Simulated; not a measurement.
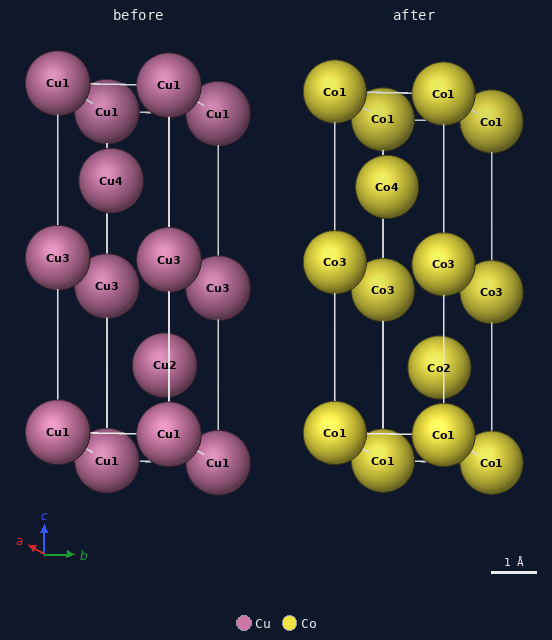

Left: solid Cu (set up in P6_3/mmc). Right: the same structure after one change, at the same scale. The picture is a spheres-only view of the cell of the calculation, seen from a free direction.

All numbers below come from an electronic-structure code, DFT r2SCAN, scalar-relativistic, plane waves, PAW. Settings: plane-wave cutoff 500 eV; k-point mesh 18 × 18 × 6; occupations gaussian; smearing width 0.1 eV. Spin polarisation is switched on in some of the runs only.

What was changed?

Answer. Every copper atom is replaced by cobalt, which gives Co. Cell and atoms are relaxed again (to zero pressure within 0.1 GPa, forces under 0.01 eV/Å).

How do the computed properties respond?

Answer. The volume per atom goes from 11.45 to 10.70 Å³. The drawn cell changes as follows: a = b 2.529 → 2.473 Å (−2.2 %), c 8.264 → 8.080 Å (−2.2 %); the volume changes by −6.6 %. The space group stays P6_3/mmc (No. 194). The absolute magnetisation per cell goes from 0.00 to 8.32 μB (net moment 0.00 and 7.17 μB). It is metallic before and after.

Of two of the runs behind this (r2SCAN cell relaxation; inputs of 4 atoms), the shorter took 50 s of wall time and the longer 6.9 min, on one thread of AMD EPYC 9R45 (Zen 5) or Arm Neoverse V2. The hosts were shared, so the times are rough. The program was a development build.
